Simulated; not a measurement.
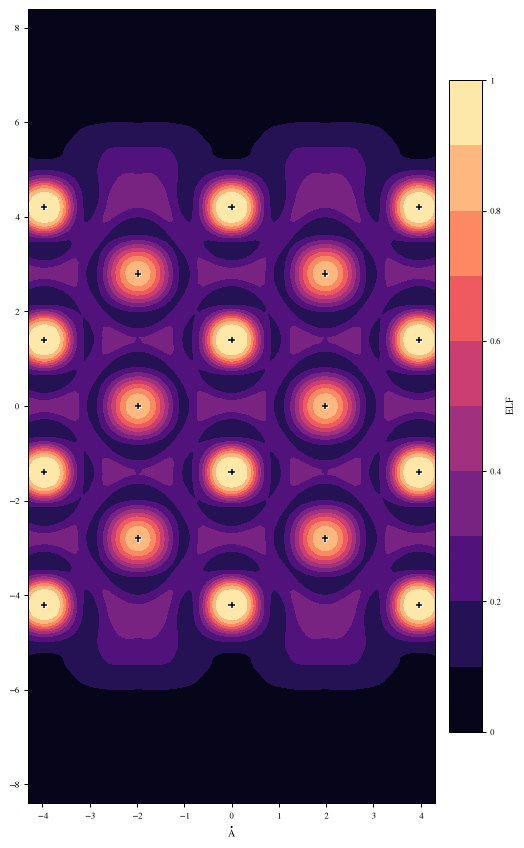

The ELF on a plane through atoms (crosses mark nuclei in the plane).

Theory: DFT PBEsol, scalar-relativistic, plane waves, PAW.

Candidates:
A. Fe$_{3}$Co$_{4}$ (slab), a = 2.80 Å, b = 2.80 Å, c = 23.40 Å, α = 90.00°, β = 90.00°, γ = 90.00°. Not relaxed (largest force component 1.1 eV/Å); spin-polarised.
B. TiSi$_{2}$, a = 4.76 Å, b = 8.18 Å, c = 8.50 Å, α = 90.00°, β = 90.00°, γ = 90.00°. Space group Fddd; changed on purpose from its base cell (all atoms moved at random, sigma 0.02 A a component; relaxed back); computed without spin polarisation.
C. InP (slab), a = 3.86 Å, b = 3.86 Å, c = 22.46 Å, α = 90.00°, β = 90.00°, γ = 90.00°. 

**Which system is this?**

Candidate A: Fe$_{3}$Co$_{4}$ on the (110) plane of the calculation cell, a cut from vacuum to vacuum, which holds Co and Fe. Fe–Co (2.43 Å): the ELF is about 0.25 at the midpoint (no shared electron pair shows on this line).

Timing: 3 timed runs behind this (inputs of 6 to 7 atoms) needed 31 s to 2.8 min of wall time each, on 2 threads of Intel Xeon 6975P-C (Granite Rapids) or Intel Xeon Platinum 8488C (Sapphire Rapids). The hosts were shared, so the times are rough. The program was a development build.
